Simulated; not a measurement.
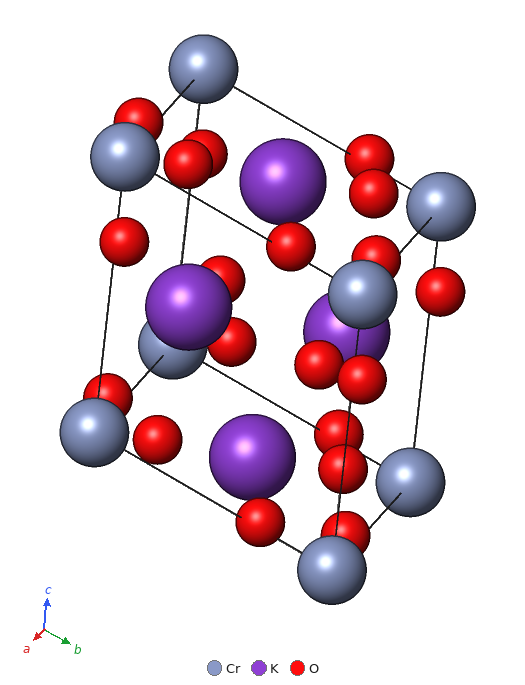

Drawn in the spheres-only manner and seen slightly off an axis. The simulation cell is outlined; an atom on or near a face, edge or corner is repeated at each equivalent position.

```
CELL_PARAMETERS angstrom
-3.36971 3.36971 3.81250
3.36971 -3.36971 3.81250
3.36971 3.36971 -3.81250
ATOMIC_POSITIONS crystal
Cr 0.00000 0.00000 0.00000
K 0.50000 0.50000 0.00000
K 0.75000 0.25000 0.50000
K 0.25000 0.75000 0.50000
O 0.31733 0.31733 0.26966
O 0.68267 0.95233 0.00000
O 0.04767 0.04767 0.73034
O 0.95233 0.68267 0.00000
O 0.21971 0.21971 0.41322
O 0.78029 0.19351 0.00000
O 0.80649 0.80649 0.58678
O 0.19351 0.78029 0.00000
```

Setup: DFT, PAW plane waves, PBE+U; E_cut = 420 eV, k-point mesh 4×4×4, Fermi-Dirac smearing of 0.1 eV, U_eff = 4.17 eV on Cr d, collinear spins. The state is ferromagnetic.

Give the Bader charge of each element.

Answer. K +0.87 e; Cr +1.99 e; O -0.57 e.

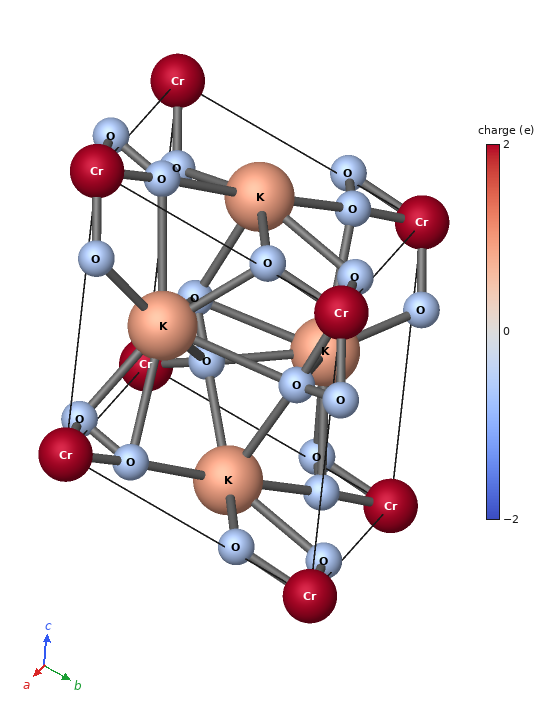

The atoms coloured by those charges.

The geometry is that of a measured structure from the Crystallography Open Database, scaled to 102.0 % of the listed volume, without relaxation. The program was used for an electronic-structure calculation on it.

Timing: the run behind this (12 atoms in its input) took 58 s (wall time) on 2 threads (processor not recorded). The program was a development build.
